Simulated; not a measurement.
System: GdTl₃.

```cif
data_structure
_symmetry_space_group_name_H-M 'P 1'
_symmetry_Int_Tables_number 1
_cell_length_a 4.6900
_cell_length_b 4.6900
_cell_length_c 4.6900
_cell_angle_alpha 90.000
_cell_angle_beta 90.000
_cell_angle_gamma 90.000
_cell_volume 103.16
loop_
_atom_site_label
_atom_site_type_symbol
_atom_site_fract_x
_atom_site_fract_y
_atom_site_fract_z
_atom_site_occupancy
Gd1 Gd 0.00000 0.00000 0.00000 1
Tl1 Tl 0.00000 0.50000 0.50000 1
Tl2 Tl 0.50000 0.00000 0.50000 1
Tl3 Tl 0.50000 0.50000 0.00000 1
```

Space group Pm-3m; computed pressure about 2 GPa in this cell; Hubbard U of 5 eV on Gd f only; spin-polarised.

These are results of DFT, r2SCAN+U, PAW with the program's default frozen-core files, scalar-relativistic, not measurements.

What will maps of the valence pseudo-density, electron localisation function and spin density show?

Answer. Gd–Tl (3.32 Å): the density is about 0.14 e/Å³ at the midpoint; the ELF is about 0.20 at the midpoint and 0.10 at its lowest between the atoms: no shared electron pair shows on this line.
The spin density sits on Gd: +7.2 μB in one cell of 4 atoms: parallel moments, as they must be, since the calculation's own cell holds one magnetic site. The cell of the calculation (4 atoms) carries 7.3 μB of net spin moment.

Metal or insulator at this level of theory?

Answer. It has no gap at the Fermi level at this level of theory.

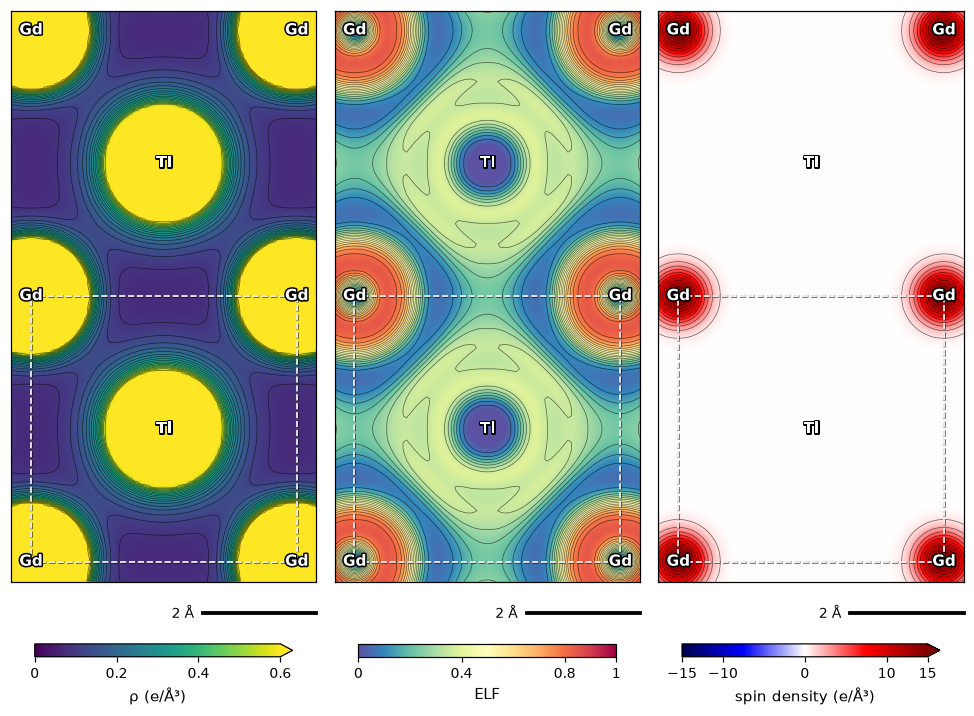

Computed valence pseudo-density, electron localisation function and spin density on the (001) plane of the conventional cell, in this order. 

The density is the valence pseudo-density of a PAW calculation; it isn't the true density close to the nuclei.

The run behind this (4 atoms in its input) took 27 s (wall time) on 2 threads of Arm Neoverse V1, with a peak memory of 0.78 GiB. Command: `dft run input.yaml --threads 2 --pin off --max-ram 6144MiB --backend cpu --events-out ev --progress --plain --runs-dir out`. The host was shared, and the program was a development build.
